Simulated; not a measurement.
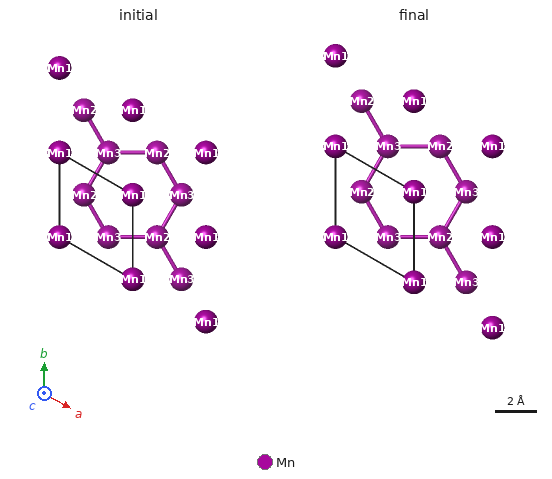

The structure of crystalline Mn (a generated structure, set up in P6/mmm) (coarse preliminary run) before (left) and after (right) a relaxation, at one scale.

The picture is a ball-and-stick view of the cell of the calculation, repeated 2 × 2 × 1 with one cell outlined, seen along the c axis.

Case: Ti → Mn on all its sites, cell and atoms relaxed.

These are results of DFT r2SCAN, scalar-relativistic, plane waves, PAW, not measurements. Settings: plane-wave cutoff 500 eV; k-point mesh 6 × 6 × 8; occupations gaussian; smearing width 0.1 eV; collinear spin; cell and atoms relaxed; force threshold 0.05 eV/Å; at most 60 steps.

**Describe what moved and what it gained.**

Over 3 accepted moves (4 points after the start) the energy falls by 0.476 eV per cell of the calculation. All forces vanish by symmetry, so only the cell relaxes. The pressure goes from 18.63 to 0.06 GPa. The SCF was repeated once at an unchanged geometry on a basis and grid sized afresh for the cell, which shifted the energy by 7.9 meV per cell of the calculation at most. The atoms keep their places relative to the cell (all moves are under 0.005 Å). The drawn cell changes as follows: a = b 4.148 → 4.447 Å (+7.2 %), c 2.565 → 2.690 Å (+4.9 %); the volume changes by +20.5 %. Near-neighbour distances that change, for instance: Mn1–Mn2 2.717 → 2.898 Å, Mn2–Mn3 2.395 → 2.567 Å, Mn1–Mn1 2.565 → 2.690 Å. The space group stays P6/mmm (No. 191). The run may lie on a higher electronic state than the lowest, so the end point isn't shown to be the ground-state structure.

Time and hardware: the r2SCAN cell relaxation behind this (3 atoms in its input) needed 1.8 min of wall time on one thread of virtual AMD Turin (Zen 5), with a peak memory of 0.58 GiB. The command was `dft run input.yaml --threads 1 --pin off --max-ram 2560MiB --backend cpu --events-out ev --progress --plain --runs-dir out`. The host was shared with other jobs. The program was a development build.
